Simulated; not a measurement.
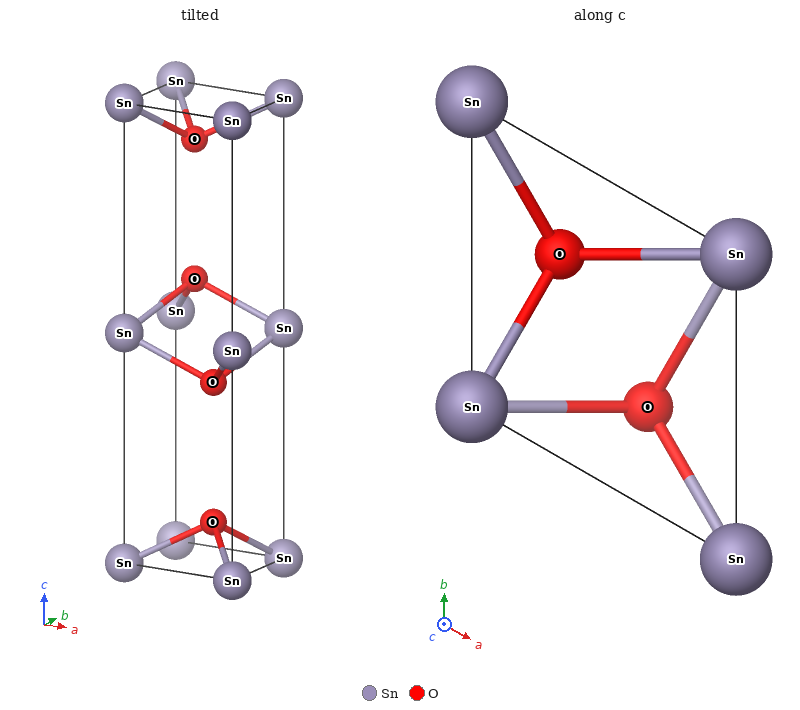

Shown here is a ball-and-stick view of the crystal, taken slightly off an axis and along the c axis. The frame is the conventional unit cell; atoms at its boundary are shown with their periodic copies.

The structure is one of SnO₂. The atoms follow space group P6_3/mmc (No. 194); the Bravais lattice is primitive hexagonal. It has 6 atoms to the cell (2 Sn, 4 O). Each Sn is bonded to six O in a distorted octahedral arrangement. About every O there are three Sn in a trigonal pyramidal arrangement. The contacts within bonding distance build SnO2 layers parallel to (001).

Origin of the cell: a structure listed in the Materials Project. The cell was then strained or its atoms displaced on purpose. It was run through an electronic-structure code as a DFT input.

At this level of theory the cell isn't at rest (compressed, at 12 GPa and forces up to 1.4 eV/Å), so its distances can differ from those at equilibrium, the more so the softer the solid.

The PBE+D3(BJ) single point behind this (6 atoms in its input) took 7.2 s of wall time on one thread of Arm Neoverse V1, with a peak memory of 0.39 GiB. The host was shared with other jobs. The program was a development build.
